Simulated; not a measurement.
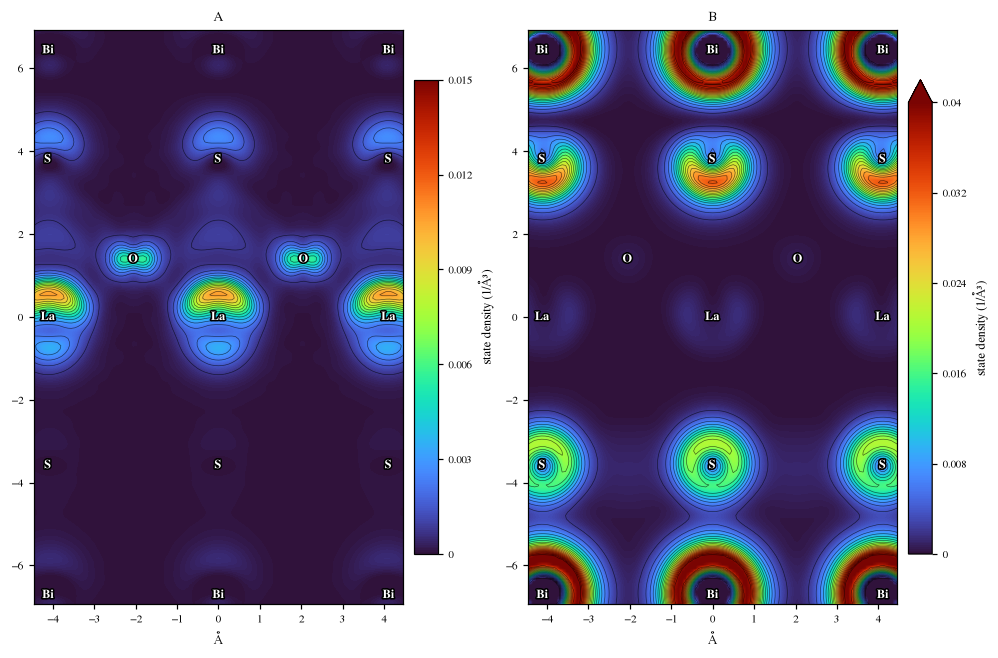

La₂Bi₂S₄OF: densities of the states in two energy windows, on the (010) plane of the conventional cell.

Space group P-4m2. Spin-orbit coupling, left out here, splits and shifts the levels of such heavy elements, by tenths of an eV up to several eV. The cell comes from a database of computed structures, not from a measurement.

Theory: DFT PBE, scalar-relativistic, plane waves, PAW.

In a PAW calculation such maps are meaningful between the atoms, not at the nuclei.

```xyz
10
Lattice="4.1096 0.0000 0.0000 0.0000 4.1096 0.0000 0.0000 0.0000 13.1501" Properties=species:S:1:pos:R:3 pbc="T T T"
La    2.0548    0.0000    1.3943
La    0.0000    2.0548   11.7558
Bi    2.0548    0.0000    8.1069
Bi    0.0000    2.0548    5.0432
S     2.0548    0.0000    4.9722
S     0.0000    2.0548    8.1779
S     2.0548    0.0000   10.7391
S     0.0000    2.0548    2.4111
O     2.0548    2.0548    0.0000
F     0.0000    0.0000    0.0000
```

**The windows, about the Fermi level, are −11.2 to −9.2 eV and −7.8 to −7.0 eV. Which panel shows which?**

Panel A: −7.8 to −7.0 eV, a separate group of bands, mainly F 2p (85 %) and La 5d (10 %).
Panel B: −11.2 to −9.2 eV, a separate group of bands, mainly Bi 6s (60 %), S 3s (25 %) and S 3p (10 %).
The characters are Löwdin shares on a minimal set of atomic orbitals.

Cost: of two timed runs behind this (inputs of 10 atoms), the shorter took 22 s of wall time and the longer 68 s, on 2 threads of Arm Neoverse N1. Launch command: `dft run input.yaml --threads 2 --pin off --max-ram 4096MiB --backend cpu --events-out ev --progress --plain --runs-dir out`. The hosts were shared, and the program was a development build.
